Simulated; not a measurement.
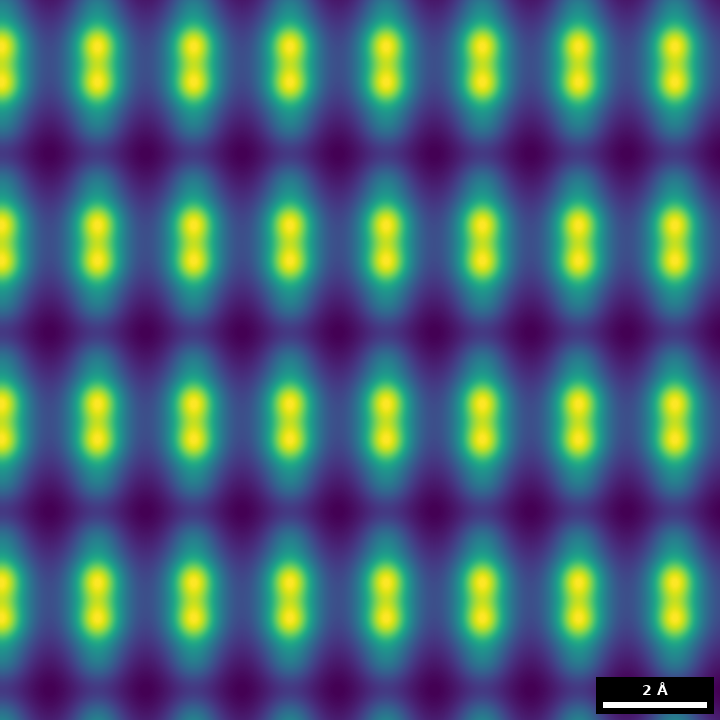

An image along [101] of one of the structures below (computed or model cells, partly hypothetical, each in its standard cell). Simulated as the projected potential of neutral atoms (B = 0.5 Å²) blurred by a 0.50 Å probe, the thin-sample limit of integrated differential phase contrast. The display is stretched by a gamma of 0.8; percentages refer to the linear signal.

A. TiO2
Space group I4_1/amd:1 (No. 141). a = 3.771 Å, b = 3.771 Å, c = 9.430 Å, α = 90.00°, β = 90.00°, γ = 90.00°
```tsv
atom	site	symmetry	x	y	z
O	8e	2mm.	0.0000	0.0000	0.2906
Ti	4b	-4m2	0.5000	0.5000	0.0000
```

B. TiO2
Space group Pbcn (No. 60). a = 4.515 Å, b = 5.497 Å, c = 4.939 Å, α = 90.00°, β = 90.00°, γ = 90.00°
| atom | site | symmetry | x | y | z |
| --- | --- | --- | --- | --- | --- |
| O | 8d | 1 | 0.2860 | 0.3760 | 0.4120 |
| Ti | 4c | .2. | 0.0000 | 0.1710 | 0.2500 |

C. TiO2
Space group P4_2/mnm (No. 136). a = 4.594 Å, b = 4.594 Å, c = 2.959 Å, α = 90.00°, β = 90.00°, γ = 90.00°
```json
{"atom": "Ti", "site": "2a", "symmetry": "m.mm", "x": "0.0000", "y": "0.0000", "z": "0.0000"}
{"atom": "O", "site": "4f", "symmetry": "m.2m", "x": "0.3060", "y": "0.3060", "z": "0.0000"}
```

Question: Which structure was imaged?

Answer: A, TiO2. Along [101] the projected cells are A 1.89 × 3.50 Å, 90°; B 3.33 × 5.50 Å, 90°; C 2.49 × 4.59 Å, 90°. The image repeats as A does, and its brightest columns are Ti + O.

Structure A: the geometry given to an electronic-structure calculation, possibly off equilibrium.

Time and hardware: 3 timed runs behind this (inputs of 6 to 12 atoms) took 8.3 to 24 s of wall time each, on 2 to 4 threads of various Arm Neoverse and Intel Xeon processors. Launch command of the longest: `dft run input.yaml --threads 2 --pin off --max-ram 5120MiB --backend cpu --events-out ev --progress --plain --runs-dir out`. The hosts were shared, so the times are rough. The program was a development build.
